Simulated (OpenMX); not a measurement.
# Pb (C2/m) in OpenMX: reference runs

How does Pb come out in PBE? The cell is run as given and disturbed.

Everything below comes from runs of OpenMX 3.8.5. Logs are shortened: lines on timing, memory, paths and dates and some standing lists are left out, and cuts for length are marked.

**1. The structure**

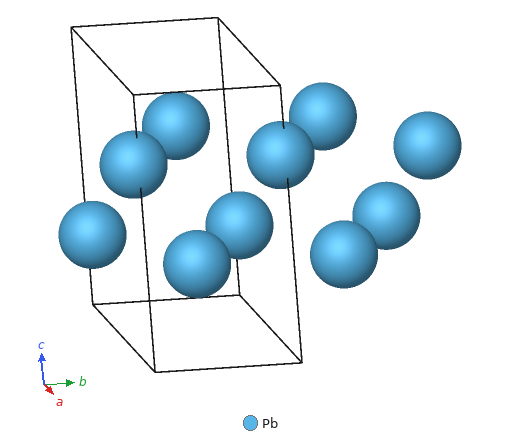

The structure, seen slightly off an axis (lead blue).

This isn't the form of Pb at room conditions, which is fcc.

**2. Single point, PBE**

Contents of Pb.dat:

```
System.CurrrentDirectory             ./
System.Name                          Pb
DATA.PATH                            ./DFT_DATA13
level.of.stdout                      1
level.of.fileout                     0
Species.Number                       1
<Definition.of.Atomic.Species
  Pb  Pb8.0-s3p2d2f1         Pb_PBE13
Definition.of.Atomic.Species>

Atoms.Number                         2
Atoms.SpeciesAndCoordinates.Unit     FRAC
<Atoms.SpeciesAndCoordinates
    1  Pb    0.9085084100    0.9085084100    0.7262922000   7.000  7.000
    2  Pb    0.0914915900    0.0914915900    0.2737078000   7.000  7.000
Atoms.SpeciesAndCoordinates>

Atoms.UnitVectors.Unit               Ang
<Atoms.UnitVectors
     3.0386068135   -1.7503199600    0.0000000000
     3.0386068135    1.7503199600    0.0000000000
    -2.1154626375    0.0000000000    6.0952248674
Atoms.UnitVectors>

scf.XcType                           GGA-PBE
scf.SpinPolarization                 off
scf.ElectronicTemperature            580.226
scf.energycutoff                     500.0
scf.maxIter                          100
scf.EigenvalueSolver                 band
scf.Kgrid                            9 9 5
scf.Mixing.Type                      rmm-diisk
scf.Init.Mixing.Weight               0.05
scf.Min.Mixing.Weight                0.001
scf.Max.Mixing.Weight                0.3
scf.Mixing.History                   25
scf.Mixing.StartPulay                8
scf.criterion                        1.0e-8
scf.stress.tensor                    on
MD.Type                              nomd
```

Potentials or basis: OpenMX 2013 PBE set, Pb8.0-s3p2d2f1, grid cutoff 500 Ry.

Launch:

```console
$ openmx Pb.dat -nt 1 > Pb.std
```

Pb.out:

```text
Required cutoff energy (Ryd) for 3D-grids = 500.0000
      Used cutoff energy (Ryd) for 3D-grids = 495.0058, 495.0058, 488.0818
  Num. of grids of a-, b-, and c-axes = 40, 40, 81

  Num.Grid1.    40
  Num.Grid2.    40
  Num.Grid3.    81

  Cell_Volume =    437.530354161069 (Bohr^3)
  GridVol     =      0.003376005819 (Bohr^3)
  Cell vectors (bohr) of the grid cell (gtv)
    gtv_a =  0.143553356614, -0.082690627919,  0.000000000000
    gtv_b =  0.143553356614,  0.082690627919,  0.000000000000
    gtv_c = -0.049353638567,  0.000000000000,  0.142201294298
    |gtv_a| =  0.165666249250
    |gtv_b| =  0.165666249250
    |gtv_c| =  0.150522389497

***********************************************************

***********************************************************
                  SCF history at MD= 1
***********************************************************

   SCF=   1  NormRD=  1.000000000000  Uele= -17.399633639242
   SCF=   2  NormRD=  0.562262142083  Uele= -17.444861720105
   SCF=   3  NormRD=  0.511381913955  Uele= -17.494856608811
   SCF=   4  NormRD=  0.322696653712  Uele= -17.681631439133
   SCF=   5  NormRD=  0.205034115085  Uele= -17.799581366952
   SCF=   6  NormRD=  0.131262558309  Uele= -17.874322493798
   SCF=   7  NormRD=  0.084783189850  Uele= -17.921826964799
   SCF=   8  NormRD=  0.055342778965  Uele= -17.952109316660
   SCF=   9  NormRD=  0.005415712214  Uele= -18.006179413075
   SCF=  10  NormRD=  0.002198742505  Uele= -18.007290396033
   SCF=  11  NormRD=  0.000097929984  Uele= -18.007045452050
   SCF=  12  NormRD=  0.000007640147  Uele= -18.007024396359
   SCF=  13  NormRD=  0.000005269877  Uele= -18.007026164246
   SCF=  14  NormRD=  0.000000113949  Uele= -18.007026562040
   SCF=  15  NormRD=  0.000000007086  Uele= -18.007026601965
   SCF=  16  NormRD=  0.000000001145  Uele= -18.007026600181

***********************************************************
        Total energy (Hartree) at MD = 1
***********************************************************

  Uele.        -18.007026600181

  Ukin.         70.717604941893
  UH0.       -1477.677503549531
  UH1.           0.004273893079
  Una.         -43.972793034931
  Unl.         -22.273107294950
  Uxc0.        -14.006931915911
  Uxc1.        -14.006931915911
  Ucore.      1371.524991279486
  Uhub.          0.000000000000
  Ucs.           0.000000000000
  Uzs.           0.000000000000
  Uzo.           0.000000000000
  Uef.           0.000000000000
  UvdW           0.000000000000
  Utot.       -129.690397596775

  Note:
[... 19 lines left out ...]
  (see also PRB 72, 045121(2005) for the energy contributions)

  Chemical potential (Hartree)      -0.153524608768

***********************************************************
           Eigenvalues (Hartree) of SCF KS-eq.
***********************************************************

   Chemical Potential (Hatree) =  -0.15352460876847
   Number of States            =  27.99999999999995
   Eigenvalues
              Up-spin           Down-spin

   kloop=0
   k1=  -0.44444 k2=  -0.44445 k3=  -0.40000

    1   -0.77417808873076  -0.77417808873076
    2   -0.77200278099802  -0.77200278099802
    3   -0.77092723525629  -0.77092723525629
    4   -0.76893080426158  -0.76893080426158
    5   -0.76711614447788  -0.76711614447788
    6   -0.76359590393801  -0.76359590393801
[... 14 lines left out ...]
   21    0.18665553214054   0.18665553214054
   22    0.39051949638822   0.39051949638822
   [... 30 higher levels ...]

   kloop=1
   k1=  -0.44444 k2=  -0.44445 k3=  -0.20000

    1   -0.77527700415157  -0.77527700415157
    2   -0.77130650976382  -0.77130650976382
    3   -0.77030920596096  -0.77030920596096
    4   -0.76846188245285  -0.76846188245285
    5   -0.76768797598753  -0.76768797598753
    6   -0.76423203727597  -0.76423203727597
[... 14 lines left out ...]
   21    0.25333788935618   0.25333788935618
   22    0.28827482987566   0.28827482987566
   [... 30 higher levels ...]

   [... 200 further k-points ...]

   kloop=202
   k1=   0.00000 k2=  -0.00000 k3=   0.00000

    1   -0.77314577451776  -0.77314577451776
    2   -0.76879893690409  -0.76879893690409
    3   -0.76861867515048  -0.76861867515048
    4   -0.76834201619737  -0.76834201619737
    5   -0.76831513490486  -0.76831513490486
    6   -0.76825750645579  -0.76825750645579
[... 14 lines left out ...]
   21    0.30583542002235   0.30583542002235
   22    0.33154116047706   0.33154116047706
   [... 30 higher levels ...]

***********************************************************
                   Mulliken populations
***********************************************************

  Total spin moment (muB)   0.000000000

                    Up spin      Down spin     Sum           Diff
      1   Pb      7.000000000  7.000000000  14.000000000   0.000000000
      2   Pb      7.000000000  7.000000000  14.000000000   0.000000000

 Sum of MulP: up   =    14.00000 down          =    14.00000
              total=    28.00000 ideal(neutral)=    28.00000

  Decomposed Mulliken populations

    1   Pb          Up spin      Down spin     Sum           Diff
            multiple
  s           0    0.925379291  0.925379291   1.850758583   0.000000000
   sum over m      0.925379291  0.925379291   1.850758583   0.000000000
  s           1   -0.000095638 -0.000095638  -0.000191276   0.000000000
   sum over m     -0.000095638 -0.000095638  -0.000191276   0.000000000
  s           2   -0.000970224 -0.000970224  -0.001940448   0.000000000
   sum over m     -0.000970224 -0.000970224  -0.001940448   0.000000000
   sum over m+mul  0.924313429  0.924313429   1.848626858   0.000000000
  px          0    0.328941270  0.328941270   0.657882539   0.000000000
  py          0    0.328959302  0.328959302   0.657918604   0.000000000
  pz          0    0.325826937  0.325826937   0.651653875   0.000000000
   sum over m      0.983727509  0.983727509   1.967455018   0.000000000
  px          1   -0.004183909 -0.004183909  -0.008367817   0.000000000
  py          1   -0.004158376 -0.004158376  -0.008316753   0.000000000
  pz          1   -0.002968929 -0.002968929  -0.005937858   0.000000000
   sum over m     -0.011311214 -0.011311214  -0.022622428   0.000000000
   sum over m+mul  0.972416295  0.972416295   1.944832591   0.000000000
  d3z^2-r^2   0    0.998273151  0.998273151   1.996546303   0.000000000
  dx^2-y^2    0    0.998845229  0.998845229   1.997690459   0.000000000
  dxy         0    0.998786701  0.998786701   1.997573403   0.000000000
  dxz         0    0.999193170  0.999193170   1.998386340   0.000000000
  dyz         0    0.999165439  0.999165439   1.998330878   0.000000000
   sum over m      4.994263691  4.994263691   9.988527382   0.000000000
  d3z^2-r^2   1    0.031117751  0.031117751   0.062235503   0.000000000
  dx^2-y^2    1    0.021733009  0.021733009   0.043466018   0.000000000
  dxy         1    0.021936257  0.021936257   0.043872514   0.000000000
  dxz         1    0.020313571  0.020313571   0.040627142   0.000000000
  dyz         1    0.020436177  0.020436177   0.040872354   0.000000000
   sum over m      0.115536766  0.115536766   0.231073531   0.000000000
   sum over m+mul  5.109800457  5.109800457  10.219600914   0.000000000
  f5z^2-3r^2  0   -0.000858973 -0.000858973  -0.001717946   0.000000000
  f5xz^2-xr^2 0   -0.001003716 -0.001003716  -0.002007432   0.000000000
  f5yz^2-yr^2 0   -0.000992462 -0.000992462  -0.001984924   0.000000000
  fzx^2-zy^2  0   -0.000881717 -0.000881717  -0.001763435   0.000000000
  fxyz        0   -0.000878416 -0.000878416  -0.001756833   0.000000000
  fx^3-3*xy^2 0   -0.000902235 -0.000902235  -0.001804469   0.000000000
  f3yx^2-y^3  0   -0.001012662 -0.001012662  -0.002025325   0.000000000
   sum over m     -0.006530181 -0.006530181  -0.013060363   0.000000000
   sum over m+mul -0.006530181 -0.006530181  -0.013060363   0.000000000

    2   Pb          Up spin      Down spin     Sum           Diff
            multiple
  s           0    0.925379291  0.925379291   1.850758583   0.000000000
   sum over m      0.925379291  0.925379291   1.850758583   0.000000000
  s           1   -0.000095638 -0.000095638  -0.000191276   0.000000000
   sum over m     -0.000095638 -0.000095638  -0.000191276   0.000000000
  s           2   -0.000970224 -0.000970224  -0.001940448   0.000000000
   sum over m     -0.000970224 -0.000970224  -0.001940448   0.000000000
   sum over m+mul  0.924313429  0.924313429   1.848626858   0.000000000
  px          0    0.328941270  0.328941270   0.657882539   0.000000000
  py          0    0.328959302  0.328959302   0.657918604   0.000000000
  pz          0    0.325826937  0.325826937   0.651653875   0.000000000
   sum over m      0.983727509  0.983727509   1.967455018   0.000000000
  px          1   -0.004183909 -0.004183909  -0.008367817   0.000000000
  py          1   -0.004158376 -0.004158376  -0.008316753   0.000000000
  pz          1   -0.002968929 -0.002968929  -0.005937858   0.000000000
   sum over m     -0.011311214 -0.011311214  -0.022622428   0.000000000
   sum over m+mul  0.972416295  0.972416295   1.944832591   0.000000000
  d3z^2-r^2   0    0.998273151  0.998273151   1.996546303   0.000000000
  dx^2-y^2    0    0.998845229  0.998845229   1.997690459   0.000000000
  dxy         0    0.998786701  0.998786701   1.997573403   0.000000000
  dxz         0    0.999193170  0.999193170   1.998386340   0.000000000
  dyz         0    0.999165439  0.999165439   1.998330878   0.000000000
   sum over m      4.994263691  4.994263691   9.988527382   0.000000000
  d3z^2-r^2   1    0.031117751  0.031117751   0.062235503   0.000000000
  dx^2-y^2    1    0.021733009  0.021733009   0.043466018   0.000000000
  dxy         1    0.021936257  0.021936257   0.043872514   0.000000000
  dxz         1    0.020313571  0.020313571   0.040627142   0.000000000
  dyz         1    0.020436177  0.020436177   0.040872354   0.000000000
   sum over m      0.115536766  0.115536766   0.231073531   0.000000000
   sum over m+mul  5.109800457  5.109800457  10.219600914   0.000000000
  f5z^2-3r^2  0   -0.000858973 -0.000858973  -0.001717946   0.000000000
  f5xz^2-xr^2 0   -0.001003716 -0.001003716  -0.002007432   0.000000000
  f5yz^2-yr^2 0   -0.000992462 -0.000992462  -0.001984924   0.000000000
  fzx^2-zy^2  0   -0.000881717 -0.000881717  -0.001763435   0.000000000
  fxyz        0   -0.000878416 -0.000878416  -0.001756833   0.000000000
  fx^3-3*xy^2 0   -0.000902235 -0.000902235  -0.001804469   0.000000000
  f3yx^2-y^3  0   -0.001012662 -0.001012662  -0.002025325   0.000000000
   sum over m     -0.006530181 -0.006530181  -0.013060363   0.000000000
   sum over m+mul -0.006530181 -0.006530181  -0.013060363   0.000000000

***********************************************************
       xyz-coordinates (Ang) and forces (Hartree/Bohr)
***********************************************************

<coordinates.forces
  2
    1    Pb     3.98476   0.00000   4.42691   0.000553503467 -0.000000023847 -0.001137894221
    2    Pb    -0.02300  -0.00000   1.66831  -0.000553503467  0.000000023847  0.001137894221
coordinates.forces>

***********************************************************
       Fractional coordinates of the final structure
***********************************************************

     1     Pb     0.90850841000000   0.90850841000000   0.72629220000000
     2     Pb     0.09149159000000   0.09149159000000   0.27370780000000
```

Run time: 2.3 min. Hardware: 1 thread of Arm Neoverse V2, shared host; peak memory 1.4 GiB.

Results:

```yaml
Free_energy: -3529.0635 eV
Pressure: 1.1 GPa
Largest_force: 0.065 eV/Å
Band_gap_on_the_k_mesh: none (metal or under the smearing width)
```

Forces on the atoms (eV/Å):
```
Pb   0.028  0.000 -0.059
Pb  -0.028  0.000  0.059
```

Levels at points of the mesh, in eV from the Fermi level:
```tsv
k point	band 11	band 12	band 13	band 14	band 15	band 16	band 17	band 18
(0.00, 0.00, 0.00)	-11.39	-8.27	-3.98	6.34	6.48	6.54	6.61	6.72
```

Caveat: the basis of atomic orbitals isn't converged, which shifts pressures, moduli and gaps.

**3. Single point, PBE (atoms moved at random, drawn with an rms of 0.05 Å)**

Edit Pb.dat of step 2 so:

```diff
@@ -13,4 +13,4 @@
 <Atoms.SpeciesAndCoordinates
-    1  Pb    0.9085084100    0.9085084100    0.7262922000   7.000  7.000
-    2  Pb    0.0914915900    0.0914915900    0.2737078000   7.000  7.000
+    1  Pb    0.8992000000    0.9126090000    0.7288880000   7.000  7.000
+    2  Pb    0.0934150000    0.0824840000    0.2714710000   7.000  7.000
 Atoms.SpeciesAndCoordinates>
```

Potentials or basis: OpenMX 2013 PBE set, Pb8.0-s3p2d2f1, grid cutoff 500 Ry.

Launch:

```console
$ openmx Pb.dat -nt 1 > Pb.std
```

Pb.out:

```text
Required cutoff energy (Ryd) for 3D-grids = 500.0000
      Used cutoff energy (Ryd) for 3D-grids = 495.0058, 495.0058, 488.0818
  Num. of grids of a-, b-, and c-axes = 40, 40, 81

  Num.Grid1.    40
  Num.Grid2.    40
  Num.Grid3.    81

  Cell_Volume =    437.530354161069 (Bohr^3)
  GridVol     =      0.003376005819 (Bohr^3)
  Cell vectors (bohr) of the grid cell (gtv)
    gtv_a =  0.143553356614, -0.082690627919,  0.000000000000
    gtv_b =  0.143553356614,  0.082690627919,  0.000000000000
    gtv_c = -0.049353638567,  0.000000000000,  0.142201294298
    |gtv_a| =  0.165666249250
    |gtv_b| =  0.165666249250
    |gtv_c| =  0.150522389497

***********************************************************

***********************************************************
                  SCF history at MD= 1
***********************************************************

   SCF=   1  NormRD=  1.000000000000  Uele= -17.396504044605
   SCF=   2  NormRD=  0.561731264242  Uele= -17.441918710603
   SCF=   3  NormRD=  0.510942238271  Uele= -17.492035985527
   SCF=   4  NormRD=  0.322414205080  Uele= -17.679473641413
[... 217 lines left out ...]
  py          0    0.329168717  0.329168717   0.658337434   0.000000000
  pz          0    0.325382768  0.325382768   0.650765536   0.000000000
   sum over m      0.984240284  0.984240284   1.968480568   0.000000000
  px          1   -0.004245924 -0.004245924  -0.008491847   0.000000000
  py          1   -0.004248916 -0.004248916  -0.008497832   0.000000000
  pz          1   -0.002977729 -0.002977729  -0.005955458   0.000000000
   sum over m     -0.011472568 -0.011472568  -0.022945137   0.000000000
   sum over m+mul  0.972767715  0.972767715   1.945535431   0.000000000
  d3z^2-r^2   0    0.998202777  0.998202777   1.996405554   0.000000000
  dx^2-y^2    0    0.998844139  0.998844139   1.997688277   0.000000000
  dxy         0    0.998785001  0.998785001   1.997570003   0.000000000
  dxz         0    0.999188035  0.999188035   1.998376070   0.000000000
  dyz         0    0.999159980  0.999159980   1.998319961   0.000000000
   sum over m      4.994179932  4.994179932   9.988359863   0.000000000
  d3z^2-r^2   1    0.031267825  0.031267825   0.062535650   0.000000000
  dx^2-y^2    1    0.021679419  0.021679419   0.043358839   0.000000000
  dxy         1    0.021898873  0.021898873   0.043797746   0.000000000
  dxz         1    0.020247536  0.020247536   0.040495072   0.000000000
  dyz         1    0.020339929  0.020339929   0.040679858   0.000000000
   sum over m      0.115433583  0.115433583   0.230867165   0.000000000
   sum over m+mul  5.109613514  5.109613514  10.219227029   0.000000000
  f5z^2-3r^2  0   -0.000812519 -0.000812519  -0.001625039   0.000000000
  f5xz^2-xr^2 0   -0.001015752 -0.001015752  -0.002031503   0.000000000
  f5yz^2-yr^2 0   -0.001001775 -0.001001775  -0.002003550   0.000000000
  fzx^2-zy^2  0   -0.000884976 -0.000884976  -0.001769953   0.000000000
  fxyz        0   -0.000880560 -0.000880560  -0.001761121   0.000000000
  fx^3-3*xy^2 0   -0.000904281 -0.000904281  -0.001808562   0.000000000
  f3yx^2-y^3  0   -0.001010666 -0.001010666  -0.002021332   0.000000000
   sum over m     -0.006510530 -0.006510530  -0.013021060   0.000000000
   sum over m+mul -0.006510530 -0.006510530  -0.013021060   0.000000000

***********************************************************
       xyz-coordinates (Ang) and forces (Hartree/Bohr)
***********************************************************

<coordinates.forces
  2
    1    Pb     3.96344   0.02347   4.44274   0.000504024423 -0.000149458265 -0.002607955741
    2    Pb    -0.03980  -0.01913   1.65468  -0.000497466523  0.000124994836  0.002631329796
coordinates.forces>

***********************************************************
       Fractional coordinates of the final structure
***********************************************************

     1     Pb     0.89920000000000   0.91260900000000   0.72888800000000
     2     Pb     0.09341500000000   0.08248400000000   0.27147100000000
```

It took 2.4 min on 1 thread of Arm Neoverse V2, shared host; peak memory 1.5 GiB.

Results:

```
Free energy            : -3529.0604 eV
Pressure               : 1.0 GPa
Largest force          : 0.138 eV/Å
Band gap on the k mesh : none (metal or under the smearing width)
```

Forces on the atoms (eV/Å):
```
Pb   0.026 -0.008 -0.134
Pb  -0.026  0.006  0.135
```

Levels at points of the mesh, in eV from the Fermi level:
```
           k point  band 12  band 13  band 14  band 15  band 16  band 17
(0.00, 0.00, 0.00)    -8.29    -4.01     6.31     6.50     6.55     6.61
```

Caveat: the basis of atomic orbitals isn't converged, which shifts pressures, moduli and gaps. The run has no spin-orbit coupling, so splittings on Pb are missing.
